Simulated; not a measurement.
System: Zr12N2O25 (slab).

```xyz
39
Lattice="7.1949 0.0000 0.0000 -3.5975 6.2310 0.0000 0.0000 0.0000 27.7812" Properties=species:S:1:pos:R:3 pbc="T T T"
O     1.7987    3.1155    7.9999
O     3.5975    0.0000    7.9999
O    -1.7987    3.1155    7.9999
O     0.0000    0.0000    7.9999
Zr    1.7987    1.0385    8.7344
Zr    0.0000    4.1540    8.7344
Zr    5.3961    1.0385    8.7344
Zr    3.5974    4.1540    8.7344
O     3.5975    2.0770    9.4687
O     1.7988    5.1925    9.4687
O     0.0000    2.0770    9.4687
O    -1.7987    5.1925    9.4687
O     3.5974    4.1540   10.9374
O     5.3961    1.0385   10.9374
O     0.0000    4.1540   10.9374
O     1.7987    1.0385   10.9374
Zr    3.5975    2.0795   11.6442
Zr    1.7965    5.1923   11.6700
Zr    0.0000    2.0791   11.6731
Zr   -1.7965    5.1923   11.6700
O    -1.7647    3.1458   12.4354
O     3.5974    6.2135   12.3732
O     1.7647    3.1458   12.4354
O     0.0000    6.1898   12.4140
O    -1.8474    5.2599   13.8792
O     0.0000    1.9790   13.8520
O     1.8474    5.2599   13.8792
O     3.5975    2.0603   13.7389
Zr    5.3828    3.0979   14.5896
Zr    3.5975    6.2092   14.5601
Zr    1.8121    3.0979   14.5896
Zr    3.5975    0.0636   14.5718
O     0.0000    4.1201   15.3174
O     1.9114    1.1305   15.4188
O     3.5975    4.0405   15.3644
O     5.2835    1.1305   15.4188
N     0.0000    0.0982   17.2338
N     0.0000    0.7053   18.1911
O     0.0000    1.3369   19.1940
```

Not relaxed (largest force component 0.9 eV/Å).

Theory: DFT PBE+D3(BJ), scalar-relativistic, plane waves, PAW.

Question: What will maps of the valence pseudo-density show?

Answer: Zr–O (2.09 Å): ρ at the midpoint is about 0.7 e/Å³.
Zr–N (2.68 Å): ρ is about 0.15 e/Å³ halfway.
Zr–O (2.16 Å): ρ is about 0.59 e/Å³ halfway.
Zr–O (2.20 Å): ρ is about 0.54 e/Å³ halfway.

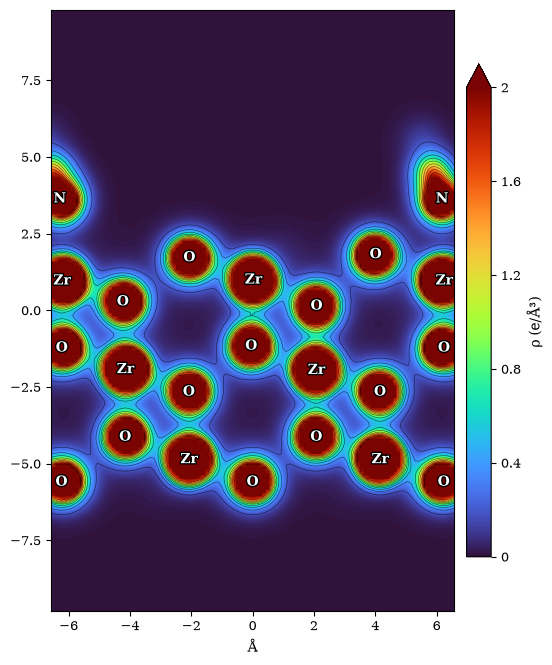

Computed valence pseudo-density on the (110) plane of the calculation cell, a cut from vacuum to vacuum. Atoms just off the plane (N, 0.6 Å away) can leave unmarked features too.

The density is the valence pseudo-density of a PAW calculation; it isn't the true density close to the nuclei.

Cost: the PBE+D3(BJ) single point behind this (39 atoms in its input) took 23 s of wall time on 8 threads of Arm Neoverse V2, with a peak memory of 4 GiB. Launch command: `dft run input.yaml --threads 8 --pin off --max-ram 20480MiB --backend cpu --events-out ev --progress --plain --runs-dir out`. The host was shared, so the time is rough. The program was a development build.
